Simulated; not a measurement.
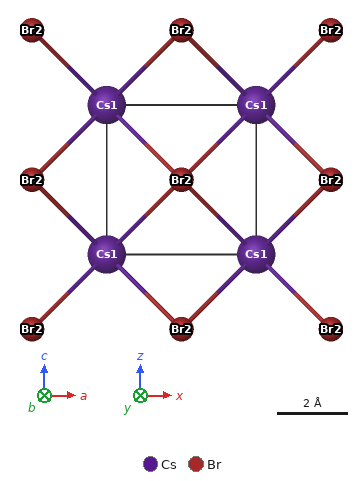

A scan of a crystal of CsBr (Pm-3m): the ratio of the cell's length along z to its lengths across, counted as 1 for the reference, is changed at fixed volume (a tetragonal or Bain path), with the atoms kept at their fractional coordinates. x, y and z are the Cartesian axes of the input. The picture shows the reference cell. Style: ball-and-stick. Shown: the cell of the calculation, along the b axis.

Computed with an electronic-structure code, DFT PBE, scalar-relativistic, plane waves, PAW. Settings: plane-wave cutoff 420 eV; k-point mesh 6 × 6 × 6; occupations gaussian; smearing width 0.05 eV; no spin polarisation. Energies (free energies at the smearing named) are counted from the cell as listed in its source, which wasn't relaxed.

Input file:
```yaml
crystal:
  lattice:
    - [4.286, 0.0, 0.0]
    - [0.0, 4.286, 0.0]
    - [0.0, 0.0, 4.286]
  atoms:
    - { symbol: Cs, position: [0.0, 0.0, 0.0] }
    - { symbol: Br, position: [0.5, 0.5, 0.5] }
basis:
  ecutwfc: 420
kpoints:
  mp_grid: { grid: [6, 6, 6] }
hamiltonian:
  xc: pbe
scf:
  occupations: { method: gaussian, width: 0.05 }
output:
  forces: true
  stress: true
  eigenvalues: true
```

Launched with:
```bash
dft run input.yaml --threads 1 --pin off --max-ram 2560MiB --backend cpu --events-out ev --progress --plain --runs-dir out
```

Predict the energy profile (the relative ratio: 0.650, 0.707, 0.780, 0.850, 0.920, 0.960, 1.000, 1.050, 1.100, 1.200, 1.300, 1.414, 1.500).

```
axial ratio over its reference value  E − E(ref) (meV/atom)
                               0.650                    534
                               0.707                    302
                               0.780                    136
                               0.850                     54
                               0.920                     13
                               0.960                      3
                               1.000                      0
                               1.050                      4
                               1.100                     17
                               1.200                     64
                               1.300                    137
                               1.414                    252
                               1.500                    360
```

The lowest computed point lies at the relative ratio 1.00 (0 meV/atom). At the ends of the scan the energy is 534 meV/atom (0.65) and 360 meV/atom (1.50). The unrelaxed reference is under a pressure of 1.1 GPa. The distortion takes the space group from Pm-3m to P4/mmm. At the relative ratio 1.50 the cell of the drawing goes a 4.286 → 3.744 Å, b 4.286 → 3.744 Å, c 4.286 → 5.616 Å.

Cost: 13 of the runs behind this (PBE single point; inputs of 2 atoms) took 1.6 to 4.5 s of wall time each (median 3 s), on one thread of Arm Neoverse V1. The hosts were shared, and the program was a development build.
